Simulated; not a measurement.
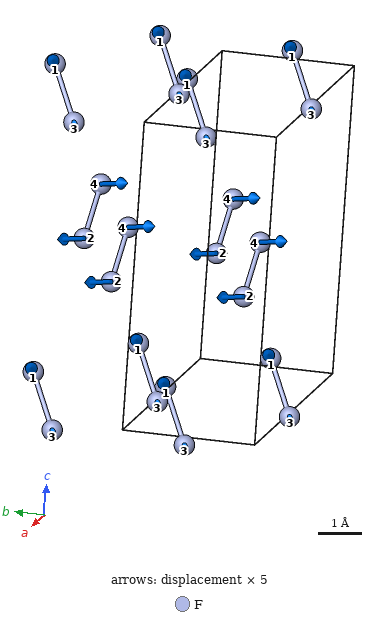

This is a relaxation of a crystal of F (set up in C2/c) (coarse preliminary run). The starting structure is drawn; blue arrows show the displacements (the part carried along by the change of the cell is left out), magnified 5 times.

Style: ball-and-stick. Shown: the conventional cell (2 times the calculation's cell), repeated 1 × 2 × 1 with one cell outlined, from a free direction. Lengths and directions refer to the drawn axes.

These are results of an electronic-structure code, DFT r2SCAN, scalar-relativistic, plane waves, PAW, not measurements.

The input:
```yaml
crystal:
  lattice:
    - [2.75, -1.64, 0.0]
    - [2.75, 1.64, 0.0]
    - [-1.53472, 0.0, 7.11639]
  atoms:
    - { symbol: F, position: [0.968, 0.602, 0.0997] }
    - { symbol: F, position: [0.398, 0.032, 0.4003] }
    - { symbol: F, position: [0.032, 0.398, 0.9003] }
    - { symbol: F, position: [0.602, 0.968, 0.5997] }
basis:
  ecutwfc: 500
kpoints:
  mp_grid: { grid: [8, 8, 4] }
hamiltonian:
  xc: r2scan
scf:
  occupations: { method: gaussian, width: 0.1 }
output:
  forces: true
  stress: true
  eigenvalues: true
relax:
  adjacent_minimum: "off"
  f_tol: 0.05
  max_steps: 80
  cell: { stress_tol: 0.5 }
```

Command:
```bash
dft run input.yaml --threads 1 --pin off --max-ram 2560MiB --backend cpu --events-out ev --progress --plain --runs-dir out
```

Question: Describe the change and its energy.

Answer: The largest moves relative to the cell, 0.19 Å, are those of F1, F2, F3 and F4. F3 goes roughly along [3 −2 0]. The drawn cell changes as follows: a 5.500 → 5.178 Å (−5.9 %), b 3.280 → 3.290 Å (+0.3 %), c 7.280 → 6.654 Å (−8.6 %), β 102.2° → 92.8°; the volume changes by −11.8 %. Among the contacts that change: F1–F3 1.488 → 1.402 Å. The space group stays C2/c (No. 15). The energy falls by 66.5 meV per atom in 9 accepted moves (11 points after the start). Largest force component: 2.4 eV/Å at the start, 0.05 eV/Å at the end. Pressure: −6.73 GPa at the start and −0.07 GPa at the end. The line search rejected the trial step at point 5 of the run, counted from 0. The SCF was repeated once at an unchanged geometry on a basis and grid sized afresh for the cell, which shifted the energy by 3.2 meV per atom at most.

Limits of the set-up: without a dispersion correction the spacing of layers or molecules that only dispersion holds together is unreliable.

Time and hardware: a run of the r2SCAN cell relaxation behind this (4 atoms in its input) needed 2 min of wall time on one thread of Arm Neoverse V2, with a peak memory of 0.5 GiB. The host was shared with other jobs. The program was a development build.
